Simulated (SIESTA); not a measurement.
System: HfB, space group Fm-3m (No. 225).

Structure:
```yaml
crystal:
  lattice:
    - [0.00000, 2.39968, 2.39968]
    - [2.39968, 0.00000, 2.39968]
    - [2.39968, 2.39968, 0.00000]
  atoms:
    - { symbol: Hf, position: [0.50000, 0.50000, 0.50000] }
    - { symbol: B, position: [0.00000, 0.00000, 0.00000] }
```

Method: DFT in numerical atomic orbitals with pseudopotentials, no spin polarisation; elastic constants in Voigt order on the axes of the given cell (SIESTA 5.4.2). Level: PBEsol.

```json
{"setting": "k mesh", "value": "8×8×8"}
{"setting": "occupations", "value": "Fermi–Dirac"}
{"setting": "smearing width", "value": "0.05 eV"}
{"setting": "potentials", "value": "PseudoDojo 0.4 standard, converted to PSML, two zetas on semicore shells"}
{"setting": "program settings", "value": "basis DZP, mesh cutoff 800 Ry"}
```

What does the calculation give for the Young's modulus as a function of direction in the xy, xz and yz planes?

Over all directions E runs from 95 to 407 GPa, a ratio of 4.3, a strong anisotropy. E is 407 GPa along x, y and z alike, and 95 GPa along the body diagonal x + y + z. The Hill averages are K = 182 GPa and G = 71 GPa; K/G = 2.56.

Stiffness matrix C (GPa), Voigt order:
|  | xx | yy | zz | yz | xz | xy |
| --- | --- | --- | --- | --- | --- | --- |
| xx | 422.5 | 61.8 | 61.8 | 0.0 | 0.0 | 0.0 |
| yy | 61.8 | 422.5 | 61.8 | 0.0 | 0.0 | 0.0 |
| zz | 61.8 | 61.8 | 422.5 | 0.0 | 0.0 | 0.0 |
| yz | 0.0 | 0.0 | 0.0 | 33.6 | 0.0 | 0.0 |
| xz | 0.0 | 0.0 | 0.0 | 0.0 | 33.6 | 0.0 |
| xy | 0.0 | 0.0 | 0.0 | 0.0 | 0.0 | 33.6 |

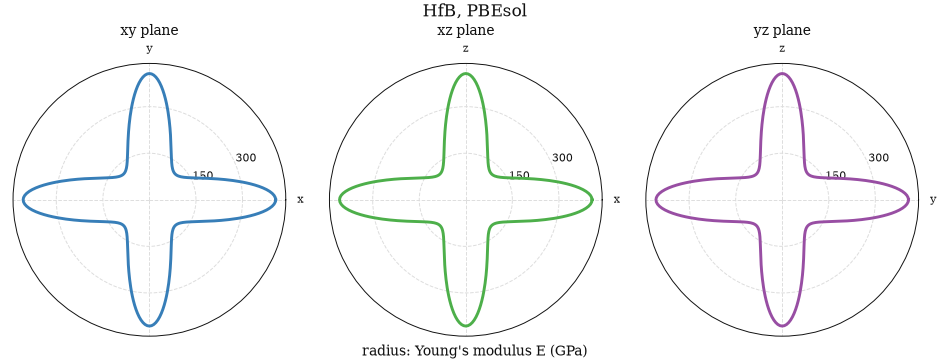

Note: mulliken charges of long orbitals; short basis over semicore shells.

Timing: the PBEsol elastic-constant run behind this (2 atoms in its input) took 14 min (wall time) on one thread of Intel Xeon Platinum 8488C (Sapphire Rapids). The host was shared, so the time is rough.
